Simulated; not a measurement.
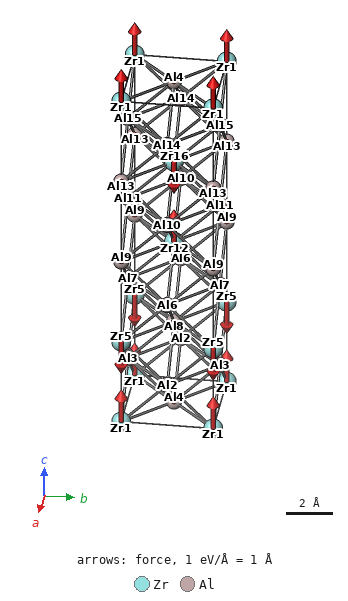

Starting geometry of an interface cell of composition ZrAl$_{3}$ with the computed forces as red arrows. The picture is a ball-and-stick view of the cell of the calculation, seen from a free direction.

Case: antiphase boundary on (0 0 1), shift by [0.5, 0.5, 0] of the cube.

Computed with an electronic-structure code, DFT PBE, scalar-relativistic, plane waves, PAW.

The input:
```yaml
crystal:
  lattice:
    - [4.1046194877, 0.0, 0.0]
    - [0.0, 4.1046194877, 0.0]
    - [0.0, 0.0, 16.4184779507]
  atoms:
    - { symbol: Zr, position: [0.0, 0.0, 0.0] }
    - { symbol: Al, position: [0.0, 0.5, 0.125] }
    - { symbol: Al, position: [0.5, 0.0, 0.125] }
    - { symbol: Al, position: [0.5, 0.5, 0.0] }
    - { symbol: Zr, position: [0.0, 0.0, 0.25] }
    - { symbol: Al, position: [0.0, 0.5, 0.375] }
    - { symbol: Al, position: [0.5, 0.0, 0.375] }
    - { symbol: Al, position: [0.5, 0.5, 0.25] }
    - { symbol: Al, position: [0.0, 0.0, 0.5] }
    - { symbol: Al, position: [0.0, 0.5, 0.625] }
    - { symbol: Al, position: [0.5, 0.0, 0.625] }
    - { symbol: Zr, position: [0.5, 0.5, 0.5] }
    - { symbol: Al, position: [0.0, 0.0, 0.75] }
    - { symbol: Al, position: [0.0, 0.5, 0.875] }
    - { symbol: Al, position: [0.5, 0.0, 0.875] }
    - { symbol: Zr, position: [0.5, 0.5, 0.75] }
basis:
  ecutwfc: 420
kpoints:
  mp_grid: { grid: [8, 8, 2] }
hamiltonian:
  xc: pbe
scf:
  occupations: { method: gaussian, width: 0.1 }
output:
  forces: true
  stress: true
  eigenvalues: true
  populations: true
  write_density: true
  write_potential: true
  elf: true
  volumetric_format: npy
relax:
  adjacent_minimum: "off"
  f_tol: 0.02
  max_steps: 45
  cell: { fix: [a, b, alpha, beta, gamma], stress_tol: 0.1 }
```

Run as
```bash
dft run input.yaml --threads 4 --pin off --max-ram 9216MiB --backend cpu --events-out ev --progress --plain --runs-dir out
```

Question: What follows when this structure is relaxed?

Answer: It isn't relaxed: the largest force vector, on Zr atoms, is 1.67 eV/Å. The atoms end up moving mostly along the starting forces (cosine between the two patterns 1.00). The largest moves relative to the cell, 0.12 Å, are those of Zr1, Zr5, Zr12 and Zr16. Zr12 goes along +c. Al stays in place. Cell: a = b unchanged at 4.105 Å, c 16.418 → 17.171 Å (+4.6 %). Volume +4.6 %. Among the contacts that change: Al14–Zr16 2.902 → 3.055 Å, Al10–Al13 2.902 → 2.972 Å, Al10–Zr12 2.902 → 2.887 Å. After 4 accepted moves (5 points after the start) the energy has fallen by 0.733 eV per cell of the calculation. The largest force component goes from 1.7 to 0.0098 eV/Å. Pressure: 1.27 GPa at the start and −3.38 GPa at the end. The SCF was repeated once at an unchanged geometry on a basis and grid sized afresh for the cell, which shifted the energy by 6.1 meV per cell of the calculation at most. The run took 18 s on 4 threads of AMD EPYC 9R45 96-Core Processor (Zen 5), on a shared host, peak memory 1.1 GiB.
